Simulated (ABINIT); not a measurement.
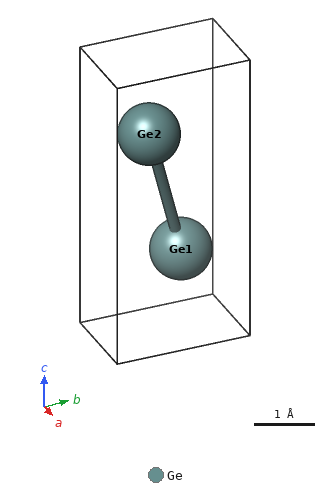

*The structure (ball-and-stick view of the cell of the calculation, seen slightly off an axis; atoms are numbered from 1 in the order of the input). An atom can appear more than once, as a periodic image.*

Near neighbours in the periodic cell (some may lie outside the picture): Ge has 12 Ge at 2.92 to 2.99 Å.

## Single-point calculation of Ge

The run: single-point calculation of Ge (2 atoms in the cell). Method and program: Kohn-Sham DFT of a periodic cell, LDA, PseudoDojo NC SR LDA v0.4.1 standard, no spin polarisation (ABINIT 10.8.3).

The structure derives from a Materials Project entry.

Input:
```
# Pseudopotentials
pp_dirpath "./"
pseudos "Ge.upf"

# Structure
acell 3*1.0
rprim
     2.8120124872    -4.9032527413     0.0000000000
     2.8120124872     4.9032527413     0.0000000000
     0.0000000000     0.0000000000     8.9338612710
ntypat 1
znucl 32
natom 2
typat 1 1
xcart
     2.8120124872     1.6333065361     2.2334653178
     2.8120124872    -1.6333065361     6.7003959533
chkprim 0
chksymtnons 0
tolsym 1.0e-6

# Plane-wave basis
ecut 35.0

# k points
kptopt 1
ngkpt 8 8 4
nshiftk 1
shiftk 0.0 0.0 0.0

# Exchange and correlation
ixc 7

# Bands and occupations
nband 18
occopt 3
tsmear 0.05 eV

# SCF cycle
nstep 100
tolvrs 1.0e-10

# Output
iomode 3
prtwf 0
prtden 0
prteig 0
prtebands 0
```

Run as:
```bash
mpirun --bind-to none -np 4 abinit run.abi > log 2>&1
```

The program's output:
```
.Version 10.8.3 of ABINIT
 Symmetries : space group Cm c m (# 63); Bravais oC (1-face-center ortho.)
================================================================================
 Values of the parameters that define the memory need of the present run
     intxc =       0    ionmov =       0      iscf =       7    lmnmax =       6
     lnmax =       6     mgfft =      48  mpssoang =       3    mqgrid =    3001
     natom =       2  nloc_mem =       1    nspden =       1   nspinor =       1
    nsppol =       1      nsym =       8    n1xccc =    2501    ntypat =       1
    occopt =       3   xclevel =       1
       mpw =        2460          nfft =       49152          nkpt =          63
================================================================================
================================================================================

--------------------------------------------------------------------------------
------------- Echo of variables that govern the present computation ------------
--------------------------------------------------------------------------------
 -outvars: echo values of preprocessed input variables --------
            acell      1.0000000000E+00  1.0000000000E+00  1.0000000000E+00 Bohr
              amu      7.26100000E+01
          chkprim           0
      chksymtnons           0
             ecut      3.50000000E+01 Hartree
                       outvar_i_n : Printing only first  50 k-points.
              ixc           7
                       outvar_i_n : Printing only first  50 k-points.
         kptrlatt        8    0    0      0    8    0      0    0    4
          kptrlen      3.57354451E+01
            natom           2
            nband          18
            ngfft          32      32      48
             nkpt          63
            nstep         100
             nsym           8
           ntypat           1
                       prtocc : prtvol=0, do not print more k-points.
           occopt           3
           prtden           0
        prtebands           0
           prteig           0
            prtwf           0
            rprim      2.8120124872E+00 -4.9032527413E+00  0.0000000000E+00
                       2.8120124872E+00  4.9032527413E+00  0.0000000000E+00
                       0.0000000000E+00  0.0000000000E+00  8.9338612710E+00
          spgroup          63
           tolsym      1.00000000E-06
           tolvrs      1.00000000E-10
           tsmear      1.83746611E-03 Hartree
            typat      1  1
                       outvars : Printing only first  50 k-points.
           xangst      1.4880529240E+00  8.6430859674E-01  1.1818989467E+00
                       1.4880529240E+00 -8.6430859674E-01  3.5456968401E+00
            xcart      2.8120124872E+00  1.6333065361E+00  2.2334653178E+00
                       2.8120124872E+00 -1.6333065361E+00  6.7003959533E+00
             xred      3.3344662999E-01  6.6655337001E-01  2.5000000001E-01
                       6.6655337001E-01  3.3344662999E-01  7.5000000001E-01
            znucl       32.00000

================================================================================

 chkinp: Checking input parameters for consistency.

================================================================================
== DATASET  1 ==================================================================

--- !DatasetInfo
iteration_state: {dtset: 1, }
dimensions: {natom: 2, nkpt: 63, mband: 18, nsppol: 1, nspinor: 1, nspden: 1, mpw: 2460, }
cutoff_energies: {ecut:  35.0, pawecutdg:  -1.0, }
electrons: {nelect:   2.80000000E+01, charge:   0.00000000E+00, occopt:   3.00000000E+00, tsmear:   1.83746611E-03, }
meta: {optdriver: 0, ionmov: 0, optcell: 0, iscf: 7, paral_kgb: 0, }
...

 Exchange-correlation functional for the present dataset will be:
  LDA: Perdew-Wang 92 LSD fit to Ceperley-Alder data - ixc=7
  J.P.Perdew and Y.Wang, PRB 45, 13244 (1992)

 Real(R)+Recip(G) space primitive vectors, cartesian coordinates (Bohr,Bohr^-1):
 R(1)=  2.8120125 -4.9032527  0.0000000  G(1)=  0.1778086 -0.1019731  0.0000000
 R(2)=  2.8120125  4.9032527  0.0000000  G(2)=  0.1778086  0.1019731  0.0000000
 R(3)=  0.0000000  0.0000000  8.9338613  G(3)=  0.0000000  0.0000000  0.1119337
 Unit cell volume ucvol=  2.4636030E+02 bohr^3
 Angles (23,13,12)=  9.00000000E+01  9.00000000E+01  1.20331510E+02 degrees

 getcut: wavevector=  0.0000  0.0000  0.0000  ngfft=  32  32  48
         ecut(hartree)=     35.000   => boxcut(ratio)=   2.01745

--- Pseudopotential description ------------------------------------------------
- pspini: atom type   1  psp file is ./Ge.upf
12 -1012 2 -1 1524                            pspcod,pspxc,lmax,lloc,mmax
     nproj     2     2     2

   1.69653809E+03                                ecore*ucvol(ha*bohr**3)
--------------------------------------------------------------------------------

================================================================================

--- !BeginCycle
iteration_state: {dtset: 1, }
solver: {iscf: 7, nstep: 100, nline: 4, wfoptalg: 0, }
tolerances: {tolvrs: 1.00E-10, }
...

     iter   Etot(hartree)      deltaE(h)  residm     vres2
 ETOT  1  -177.29129680481    -1.773E+02 9.414E-01 1.411E+01
 ETOT  2  -178.44478967902    -1.153E+00 5.048E-02 5.882E+00
 ETOT  3  -178.44614261417    -1.353E-03 3.021E-03 4.374E-01
 ETOT  4  -178.44621494851    -7.233E-05 7.128E-04 5.969E-02
 ETOT  5  -178.44622684801    -1.190E-05 1.311E-04 8.681E-05
 ETOT  6  -178.44622687282    -2.481E-08 8.467E-05 1.129E-05
 ETOT  7  -178.44622687608    -3.260E-09 2.917E-05 1.472E-08
 ETOT  8  -178.44622687608    -1.080E-12 1.846E-05 3.038E-10
 ETOT  9  -178.44622687608    -1.364E-12 6.302E-06 3.445E-11

 At SCF step    9       vres2   =  3.44E-11 < tolvrs=  1.00E-10 =>converged.

 Cartesian components of stress tensor (hartree/bohr^3)
  sigma(1 1)=  2.34296578E-04  sigma(3 2)=  0.00000000E+00
  sigma(2 2)=  2.12650389E-04  sigma(3 1)=  0.00000000E+00
  sigma(3 3)= -5.49414798E-05  sigma(2 1)=  0.00000000E+00

--- !ResultsGS
iteration_state: {dtset: 1, }
comment   : Summary of ground state results
lattice_vectors:
- [  2.8120125,  -4.9032527,   0.0000000, ]
- [  2.8120125,   4.9032527,   0.0000000, ]
- [  0.0000000,   0.0000000,   8.9338613, ]
lattice_lengths: [   5.65237,    5.65237,    8.93386, ]
lattice_angles: [ 90.000,  90.000, 120.332, ] # degrees, (23, 13, 12)
lattice_volume:   2.4636030E+02
convergence: {deltae: -1.364E-12, res2:  3.445E-11, residm:  6.302E-06, diffor: null, }
etotal    :  -1.78446227E+02
entropy   :   0.00000000E+00
fermie    :   2.17708260E-01
cartesian_stress_tensor: # hartree/bohr^3
- [  2.34296578E-04,   0.00000000E+00,   0.00000000E+00, ]
- [  0.00000000E+00,   2.12650389E-04,   0.00000000E+00, ]
- [  0.00000000E+00,   0.00000000E+00,  -5.49414798E-05, ]
pressure_GPa:  -3.8444E+00
xred      :
- [  3.3345E-01,   6.6655E-01,   2.5000E-01, Ge]
- [  6.6655E-01,   3.3345E-01,   7.5000E-01, Ge]
cartesian_forces: # hartree/bohr
- [  1.23213093E-22,   9.28804193E-05,  -0.00000000E+00, ]
- [ -1.23213093E-22,  -9.28804193E-05,  -0.00000000E+00, ]
force_length_stats: {min:   9.28804193E-05, max:   9.28804193E-05, mean:   9.28804193E-05, }
...

 Integrated electronic density in atomic spheres:
 ------------------------------------------------
 Atom  Sphere_radius  Integrated_density
    1        2.00000         11.49251923
    2        2.00000         11.49251923
================================================================================

 ----iterations are completed or convergence reached----

 Mean square residual over all n,k,spin=   10.703E-09; max=  63.022E-07
 reduced coordinates (array xred) for    2 atoms
       0.333446629995      0.666553370005      0.250000000006
       0.666553370005      0.333446629995      0.750000000006
 rms dE/dt=  3.7185E-04; max dE/dt=  4.5542E-04; dE/dt below (all hartree)
    1       0.000455416171     -0.000455416171      0.000000000000
    2      -0.000455416171      0.000455416171      0.000000000000

 cartesian coordinates (angstrom) at end:
    1      1.48805292399139     0.86430859673668     1.18189894672017
    2      1.48805292399139    -0.86430859673668     3.54569684010760

 cartesian forces (hartree/bohr) at end:
    1      0.00000000000000     0.00009288041934    -0.00000000000000
    2     -0.00000000000000    -0.00009288041934    -0.00000000000000
 frms,max,avg= 5.3624535E-05 9.2880419E-05   0.000E+00  0.000E+00  0.000E+00 h/b

 cartesian forces (eV/Angstrom) at end:
    1      0.00000000000000     0.00477610319371    -0.00000000000000
    2     -0.00000000000000    -0.00477610319371    -0.00000000000000
 frms,max,avg= 2.7574845E-03 4.7761032E-03   0.000E+00  0.000E+00  0.000E+00 e/A
 length scales=  1.000000000000  1.000000000000  1.000000000000 bohr
              =  0.529177210544  0.529177210544  0.529177210544 angstroms
 Fermi (or HOMO) energy (hartree) =   0.21771   Average Vxc (hartree)=  -0.43779
 Eigenvalues (hartree) for nkpt=  63  k points:
 kpt#   1, nband= 18, wtk=  0.00391, kpt=  0.0000  0.0000  0.0000 (reduced coord)
  -0.69969   -0.69955   -0.69943   -0.69926   -0.69918   -0.69910   -0.69856   -0.69856
  -0.69583   -0.69583   -0.28211   -0.06789    0.00781    0.44877    0.45293    0.52448
   0.52867    0.57496
      occupation numbers for kpt#   1
   2.00000    2.00000    2.00000    2.00000    2.00000    2.00000    2.00000    2.00000
   2.00000    2.00000    2.00000    2.00000    2.00000    0.00000    0.00000    0.00000
   0.00000    0.00000
 prteigrs : prtvol=0 or 1, do not print more k-points.

--- !EnergyTerms
iteration_state     : {dtset: 1, }
comment             : Components of total free energy in Hartree
kinetic             :  1.33860345862837E+02
hartree             :  4.37370935999840E+01
xc                  : -4.29141552625525E+01
Ewald energy        : -1.13754323575524E+02
psp_core            :  6.88641023890982E+00
local_psp           : -1.13646661456638E+02
non_local_psp       : -9.26146347506920E+01
internal            : -1.78445925343676E+02
'-kT*entropy'       : -3.01532404384866E-04
total_energy        : -1.78446226876080E+02
total_energy_eV     : -4.85576920366297E+03
band_energy         : -1.38711035253864E+01
...

 Cartesian components of stress tensor (hartree/bohr^3)
  sigma(1 1)=  2.34296578E-04  sigma(3 2)=  0.00000000E+00
  sigma(2 2)=  2.12650389E-04  sigma(3 1)=  0.00000000E+00
  sigma(3 3)= -5.49414798E-05  sigma(2 1)=  0.00000000E+00

-Cartesian components of stress tensor (GPa)         [Pressure= -3.8444E+00 GPa]
- sigma(1 1)=  6.89324332E+00  sigma(3 2)=  0.00000000E+00
- sigma(2 2)=  6.25639046E+00  sigma(3 1)=  0.00000000E+00
- sigma(3 3)= -1.61643414E+00  sigma(2 1)=  0.00000000E+00

== END DATASET(S) ==============================================================
================================================================================

 -outvars: echo values of variables after computation  --------
            acell      1.0000000000E+00  1.0000000000E+00  1.0000000000E+00 Bohr
           etotal     -1.7844622688E+02
            fcart      1.2321309313E-22  9.2880419339E-05 -0.0000000000E+00
                      -1.2321309313E-22 -9.2880419339E-05 -0.0000000000E+00
            rprim      2.8120124872E+00 -4.9032527413E+00  0.0000000000E+00
                       2.8120124872E+00  4.9032527413E+00  0.0000000000E+00
                       0.0000000000E+00  0.0000000000E+00  8.9338612710E+00
           strten      2.3429657817E-04  2.1265038947E-04 -5.4941479800E-05
                       0.0000000000E+00  0.0000000000E+00  0.0000000000E+00
           xangst      1.4880529240E+00  8.6430859674E-01  1.1818989467E+00
                       1.4880529240E+00 -8.6430859674E-01  3.5456968401E+00
             xred      3.3344662999E-01  6.6655337001E-01  2.5000000001E-01
                       6.6655337001E-01  3.3344662999E-01  7.5000000001E-01
 Calculation completed.
```

Results in brief:

- outcome: converged
- space group (tolerance 0.01 Å): Cmcm (63)
- electrons treated: 28
- free energy: −4855.7692 eV
- Fermi energy: 5.924 eV
- gap on the k-point mesh: none (metallic)
- pressure: −3.84 GPa
- largest force (length of the vector): 0.005 eV/Å
- hardware: 4 threads of Arm Neoverse V2, 24 GiB of memory available, shared host
- wall time: 15 s (CPU time 61 s)
- peak memory: 0.28 GiB

Points of doubt noted for this run: cutoff too low for stress.
